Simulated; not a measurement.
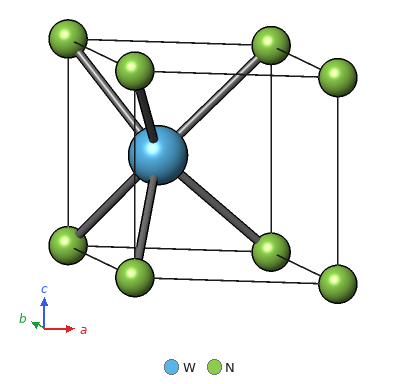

The figure gives a ball-and-stick picture of the atoms, viewed slightly off an axis. The edges of the conventional unit cell are marked. Cell: a = 2.87 Å, b = 2.87 Å, c = 2.90 Å, α = 90.00°, β = 90.00°, γ = 120.00°.

The cell started as a structure as deposited in the Crystallography Open Database. Earlier steps of the study may have refined or changed the cell and positions. It was the input of a calculation with the program.

Question: Explain the picture.

Answer: Formula: WN. Its lattice is primitive hexagonal, its space group P-6m2 (No. 187). Structure type: tungsten carbide (WC) type. The cell has 2 atoms, namely 1 W, 1 N. Around each W lie eight W and six N (about 2.9 Å to W, 2.2 Å to N). Each N atom is coordinated by six W in a trigonal prismatic arrangement at about 2.2 Å. The bonds build a three-dimensional framework.

Method used: DFT PBE, scalar-relativistic, plane waves, PAW. It ran with plane waves up to 420 eV, 18×18×14 k-mesh, Gaussian smearing of 0.1 eV, no spin polarisation.

Question: Classify it as metallic or gapped, with the value.

Answer: A metal: bands cross the Fermi level.

Question: Give the Bader charge of each element.

Answer: W +1.44 e; N -1.44 e.

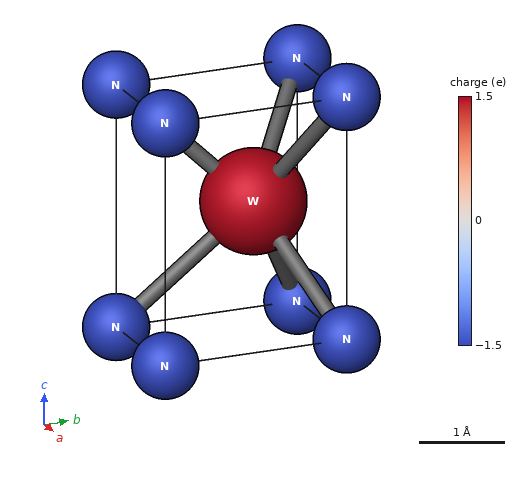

The atoms coloured by those charges. The run's cell of 2 atoms is drawn.

Question: Do the forces and the stress vanish for this geometry?

Answer: Yes. All forces vanish to within 0.01 eV/Å. The pressure is 0.0 GPa, close to zero.

The PBE single point behind this (2 atoms in its input) took 51 s (wall time) on one thread of Intel Xeon Platinum 8259CL (Skylake/Cascade Lake). Command: `dft run input.yaml --threads 1 --pin off --max-ram 2560MiB --backend cpu --events-out ev --progress --plain --runs-dir out`. The host was shared, so the time is rough. The program was a development build.
